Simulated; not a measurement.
Single-point calculation of HfTe2

The run: single-point calculation of HfTe2 (slab, 6 atoms in the cell). Method and program: DFT, PBE, dispersion d3bj, plane waves, PAW, PAW set soft_1, Ueff = 30 eV on Te f.

The structure derives from a Materials Project entry.

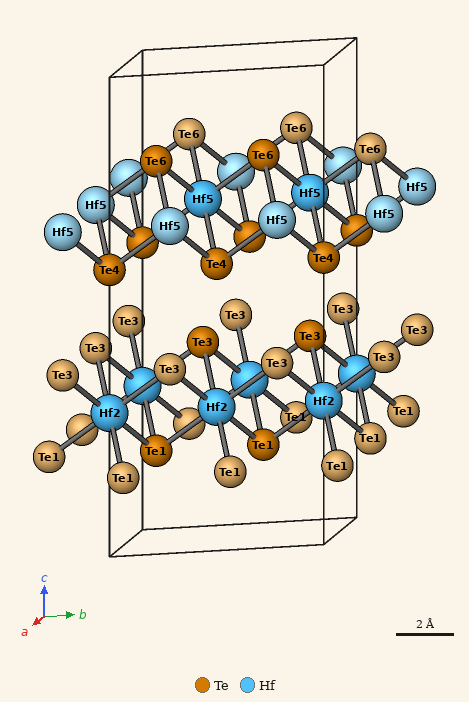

*The input geometry (ball-and-stick view of the 1 × 2 repeat of the cell, with the vacuum cut short, seen slightly off an axis; neighbours outside the cell are drawn fainter; atoms are numbered from 1 in the order of the input). An atom can appear more than once, as a periodic image.*

Near neighbours in the periodic cell (some may lie outside the picture): Te has 3 Hf at 2.88 Å; Hf has 6 Te at 2.88 Å.

**The input**
```yaml
crystal:
  lattice:
    - [3.9029809388, 0.0, 0.0]
    - [-1.9514904694, 3.3800806435, 0.0]
    - [0.0, 0.0, 24.6851091357]
  atoms:
    - { symbol: Te, position: [0.6666666667, 0.3333333333, 0.1822961355] }
    - { symbol: Hf, position: [0.0, 0.0, 0.2550637815] }
    - { symbol: Te, position: [0.3333333333, 0.6666666667, 0.3278314276] }
    - { symbol: Te, position: [1.0, 1.0, 0.4688071057] }
    - { symbol: Hf, position: [0.3333333333, 0.6666666667, 0.5415747517] }
    - { symbol: Te, position: [0.6666666667, 1.3333333333, 0.6143423978] }
basis:
  ecutwfc: 420
kpoints:
  mp_grid: { grid: [9, 9, 1] }
hamiltonian:
  xc: pbe
  pseudopotentials: { kind: paw, paw: { folder: soft_1 } }
  dispersion: d3bj
  hubbard: { sites: [{ species: Te, l: f, u_eff: 30.0 }] }
scf:
  occupations: { method: gaussian, width: 0.1 }
  max_iter: 50
output:
  forces: true
  eigenvalues: true
efield:
  axis: 3
  dipole_correction: true
  ramp_width: 0.04
```

Run on 1 thread of Arm Neoverse V2, 24 GiB of memory available, shared host.

Launched with:
```bash
dft run input.yaml --threads 1 --pin off --max-ram 3072MiB --backend cpu --events-out ev --progress --plain --runs-dir out
```

**What the program printed**
```
Error: inconsistent input (hamiltonian.hubbard.sites[].l, hamiltonian.hubbard.sites[].shell): the file of Te doesn't list 4f, and it can't be added: PBE doesn't bind the shell 4f of the free atom, whose level lies at +1.11 eV. Type an atom or ion with it (hamiltonian.pseudopotentials.projection_atoms), take another file or name another shell
```

**Outcome**

- outcome: refused by the program

**What went wrong**

The input was spoiled on purpose: a U on a shell that isn't there (`hamiltonian.hubbard`). The program refused the input: “inconsistent input (hamiltonian.hubbard.sites[].l, hamiltonian.hubbard.sites[].shell): the file of Te doesn't list 4f, and it can't be added: PBE doesn't bind the shell 4f of the free atom, whose level lies at +1.11 eV …”

Timing: the run behind this (6 atoms in its input) lasted 0.17 s of wall time on one thread of Arm Neoverse V2. The machine was shared, so the time is rough. The program was a development build.
